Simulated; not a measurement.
Cu: several calculations on one system

Part 1: A change

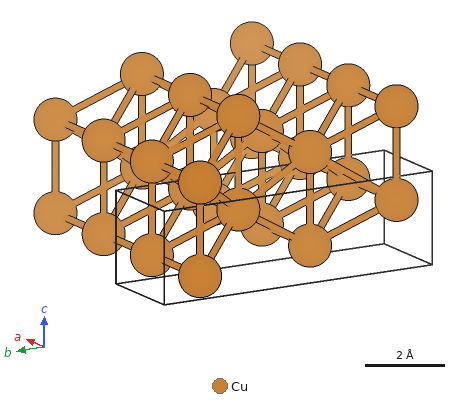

The starting point is a symmetric starting cell of Cu. A ball-and-stick model of the conventional cell (2 times the calculation's cell), repeated 3 × 1 × 2 with one cell outlined, seen from a free direction. Lengths and directions refer to the drawn axes.

Level of theory: DFT PBE, scalar-relativistic, plane waves, PAW. Set-up: plane-wave cutoff 420 eV; k-point mesh 18 × 18 × 16; occupations gaussian; smearing width 0.1 eV; no spin polarisation.

Now this is done to it. The cell is strained by +1.8 % along b, −0.3 % along a, −2.1 % along c (volume −0.6 %) and atoms are displaced by 0.06 Å relative to the cell: Cu1 0.06 Å along +b. No relaxation follows. The starting cell wasn't computed here and needn't be at equilibrium, so the pressure needn't be due to the change alone.

Input file:
```yaml
crystal:
  lattice:
    - [1.2150276224, -4.0483504524, 0.0]
    - [1.2150276224, 4.0483504524, 0.0]
    - [0.0, 0.0, 2.4235348725]
  atoms:
    - { symbol: Cu, position: [0.1263220957, 0.8736779043, 0.25] }
    - { symbol: Cu, position: [0.8736779043, 0.1263220957, 0.75] }
basis:
  ecutwfc: 420
kpoints:
  mp_grid: { grid: [18, 18, 16] }
hamiltonian:
  xc: pbe
scf:
  occupations: { method: gaussian, width: 0.1 }
output:
  forces: true
  stress: true
  eigenvalues: true
```

Run as
```bash
dft run input.yaml --threads 1 --pin off --max-ram 1331MiB --backend cpu --events-out ev --progress --plain --runs-dir out
```

> What is the effect?

Some distances before and after: Cu–Cu 2.535 → 2.637 Å, Cu–Cu 2.463 → 2.378 Å, Cu–Cu 2.475 → 2.424 Å, Cu–Cu 2.437 → 2.430 Å. The space group stays Cmcm (No. 63). The pressure is 8.0 GPa (not all of it need come from the change, since the unchanged cell can be under pressure at this level too). The principal stresses (compression positive) are 11.8 GPa along c, 7.9 GPa along b, 4.5 GPa along a. The largest forces, 0.92 eV/Å, act on Cu1 and Cu2; on Cu1 it points along −b. The forces point straight back along the displacements (cosine −1.00).

The changed structure in the same view:

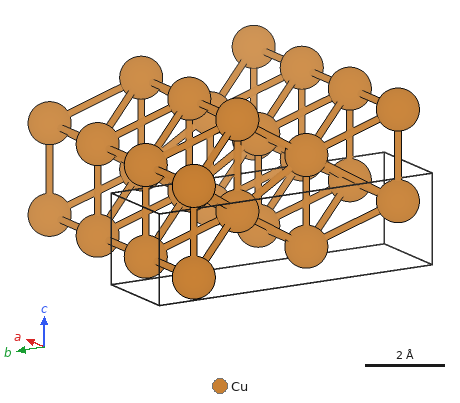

Part 2: A change

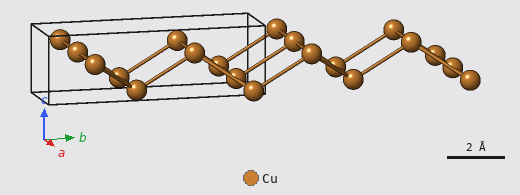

This is a symmetric starting cell of Cu. Style: ball-and-stick. Shown: the conventional cell (2 times the calculation's cell), repeated 2 × 2 × 1 with one cell outlined, slightly off an axis. Lengths and directions refer to the drawn axes.

The calculation used DFT r2SCAN, scalar-relativistic, plane waves, PAW. Set-up: plane-wave cutoff 500 eV; k-point mesh 18 × 18 × 16; occupations gaussian; smearing width 0.1 eV; no spin polarisation.

Change: All lengths are scaled by +1.8 % (volume +5.6 %), the atoms keeping their fractional coordinates. No relaxation follows. The starting cell wasn't computed here and needn't be at equilibrium, so the pressure needn't be due to the change alone.

Input file:
```yaml
crystal:
  lattice:
    - [1.2408834219, -4.0495433658, 0.0]
    - [1.2408834219, 4.0495433658, 0.0]
    - [0.0, 0.0, 2.5210446411]
  atoms:
    - { symbol: Cu, position: [0.13386665, 0.86613335, 0.25] }
    - { symbol: Cu, position: [0.86613335, 0.13386665, 0.75] }
basis:
  ecutwfc: 500
kpoints:
  mp_grid: { grid: [18, 18, 16] }
hamiltonian:
  xc: r2scan
scf:
  occupations: { method: gaussian, width: 0.1 }
output:
  forces: true
  stress: true
  eigenvalues: true
```

Command:
```bash
dft run input.yaml --threads 1 --pin off --max-ram 1331MiB --backend cpu --events-out ev --progress --plain --runs-dir out
```

> Predict the response.

The pressure is −6.8 GPa (not all of it need come from the change, since the unchanged cell can be under pressure at this level too). The principal stresses (compression positive) are −6.4 GPa along a and −7.0 GPa across it. The largest forces, 0.061 eV/Å, act on Cu1 and Cu2; on Cu1 it points along −b. Among the bonded contacts that change: Cu–Cu 2.535 → 2.582 Å, Cu–Cu 2.475 → 2.521 Å, Cu–Cu 2.463 → 2.508 Å, Cu–Cu 2.437 → 2.482 Å. The space group stays Cmcm (No. 63).

Drawn alike, the variant:

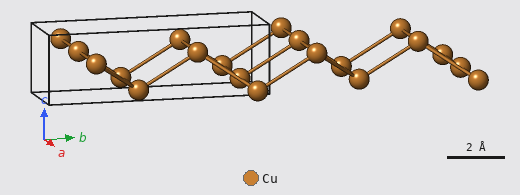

Part 3: Distortion

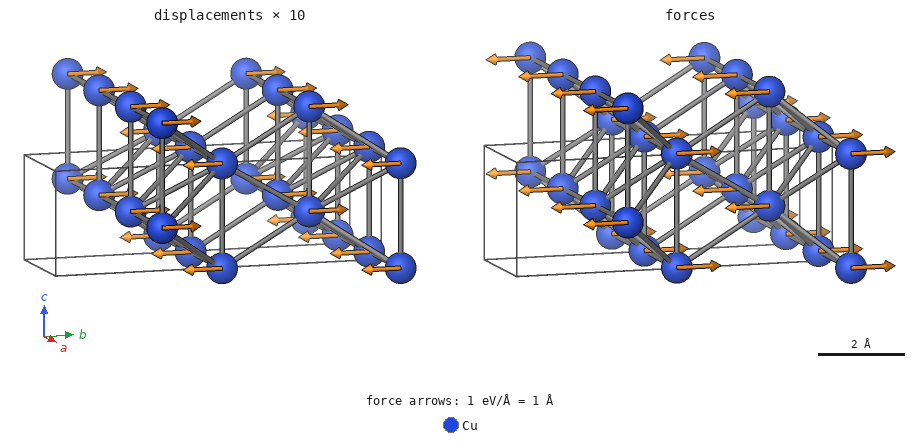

Left: a symmetric starting cell of Cu, with orange arrows for the displacements applied to it (without the part that the change of the cell carries along). Right: the displaced structure with the computed forces. Besides, the cell is strained by +8.8 % along c, +3.1 % along a, −3.0 % along b (volume +8.8 %). The picture is a ball-and-stick view of the conventional cell (2 times the calculation's cell), repeated 3 × 1 × 2 with one cell outlined, seen slightly off an axis. Lengths and directions refer to the drawn axes.

These are results of an electronic-structure code, DFT PBE, scalar-relativistic, plane waves, PAW, not measurements. (plane-wave cutoff 420 eV; k-point mesh 18 × 18 × 16; occupations gaussian; smearing width 0.1 eV; no spin polarisation)

### Where do the forces point?

Atoms are displaced by 0.10 Å relative to the cell. No relaxation follows. The starting cell wasn't computed here and needn't be at equilibrium, so the pressure needn't be due to the change alone. The pressure is 0.1 GPa (not all of it need come from the change, since the unchanged cell can be under pressure at this level too). The principal stresses (compression positive) are 2.5 GPa along a, 1.7 GPa along b, −4.0 GPa along c. The largest forces, 1.1 eV/Å, act on 2 Cu atoms of the calculation's cell. The forces point straight back along the displacements (cosine −1.00). Some distances before and after: Cu–Cu 2.475 → 2.694 Å, Cu–Cu 2.463 → 2.630 Å, Cu–Cu 2.535 → 2.438 Å, Cu–Cu 2.437 → 2.513 Å. The space group stays Cmcm (No. 63).

Wall-clock times with 2 atoms in the input: PBE single point (2 runs), 41 to 55 s each; r2SCAN single point, 1.7 min. They ran on one thread (processor not recorded). This isn't a like-for-like benchmark. The program was a development build.
